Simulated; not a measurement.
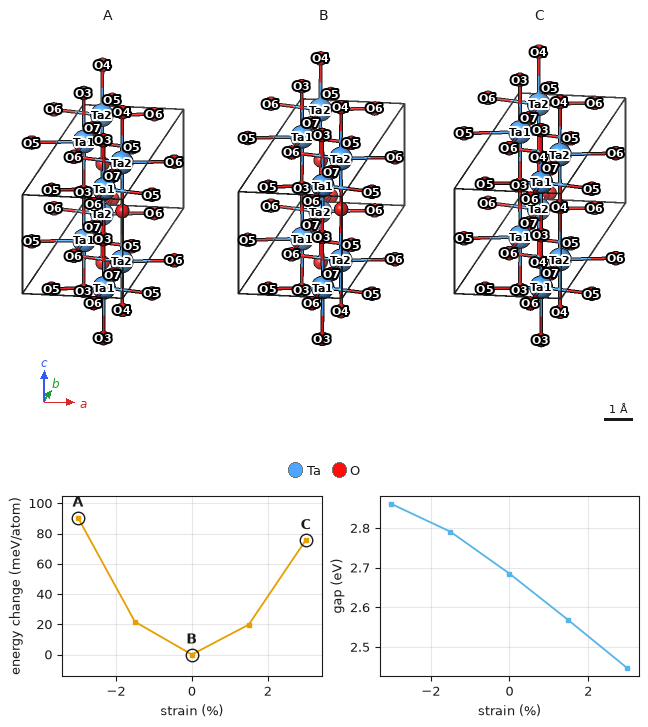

Members of a series of calculations on a crystal of Ta₂O₅ (set up in P2/m), marked on the first curve. Style: ball-and-stick. Shown: the conventional cell (2 times the calculation's cell), slightly off an axis. Lengths and directions refer to the drawn axes.

The calculation used DFT r2SCAN, scalar-relativistic, plane waves, PAW. Set-up: plane-wave cutoff 500 eV; k-point mesh 6 × 6 × 4; occupations gaussian; smearing width 0.02 eV; no spin polarisation.

Question: Describe the series.

Answer: Equal strain along all axes, cell held, atoms relaxed. A (strain −3.0 %): energy change 90.5 meV/atom, volume 12.58 Å³ per atom, gap 2.86 eV. B (strain 0.0 %): energy change 0.0 meV/atom, volume 13.78 Å³ per atom, gap 2.69 eV. C (strain 3.0 %): energy change 75.6 meV/atom, volume 15.06 Å³ per atom, gap 2.45 eV. The rest compares A with C. The drawn cell changes as follows: a 3.723 → 3.953 Å (+6.2 %), b 12.643 → 13.425 Å (+6.2 %), c 3.742 → 3.974 Å (+6.2 %); the volume changes by +19.7 %. Some distances before and after: O–Ta 1.921 → 2.050 Å, O–Ta 2.153 → 2.272 Å, O–Ta 1.875 → 1.987 Å.

Wall times with 7 atoms in the input, where recorded: r2SCAN single point, 18 s on 2 threads of Arm Neoverse V1; r2SCAN relaxation (4 runs), 37 to 68 s each on 2 threads of virtual AMD Turin (Zen 5). This isn't a like-for-like benchmark. The hosts were shared with other jobs. The program was a development build.
